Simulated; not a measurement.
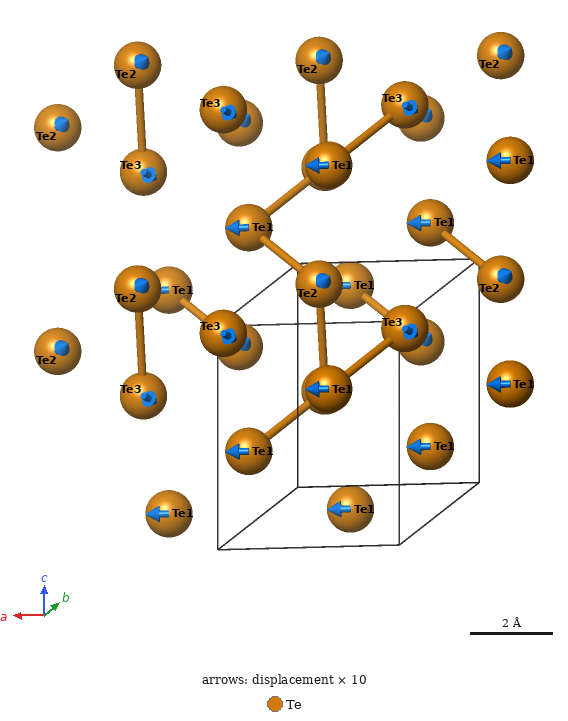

A symmetric starting cell of Te. The blue arrows show how the atoms are displaced (without the part that the change of the cell carries along), magnified 10 times. Besides, the cell is strained by +4.0 % along c and −2.0 % across it (volume 0.0 %). A ball-and-stick model of the cell of the calculation, repeated 2 × 2 × 2 with one cell outlined, seen from a free direction.

Level of theory: DFT PBE, scalar-relativistic, plane waves, PAW. Settings: plane-wave cutoff 420 eV; k-point mesh 9 × 9 × 6; occupations gaussian; smearing width 0.05 eV; no spin polarisation.

Q: How are the atoms displaced, and what does the calculation give?

A: Atoms are displaced by 0.06 Å relative to the cell: Te1 0.06 Å along +a. No relaxation follows. The starting cell wasn't computed here and needn't be at equilibrium, so the pressure needn't be due to the change alone. Near-neighbour distances before and after: Te–Te 2.860 → 2.960 Å. The space group stays P3_221 (No. 154). The pressure is −0.3 GPa (not all of it need come from the change, since the unchanged cell can be under pressure at this level too). The principal stresses (compression positive) are −1.5 GPa along c and 0.2 GPa across it. The largest forces, 0.15 eV/Å, act on Te1, Te2 and Te3; on Te2 it points along −b. The forces point straight back along the displacements (cosine −1.00).

Timing: the PBE single point behind this (3 atoms in its input) needed 19 s of wall time on one thread (processor not recorded). The command was `dft run input.yaml --threads 1 --pin off --max-ram 1331MiB --backend cpu --events-out ev --progress --plain --runs-dir out`. The program was a development build.
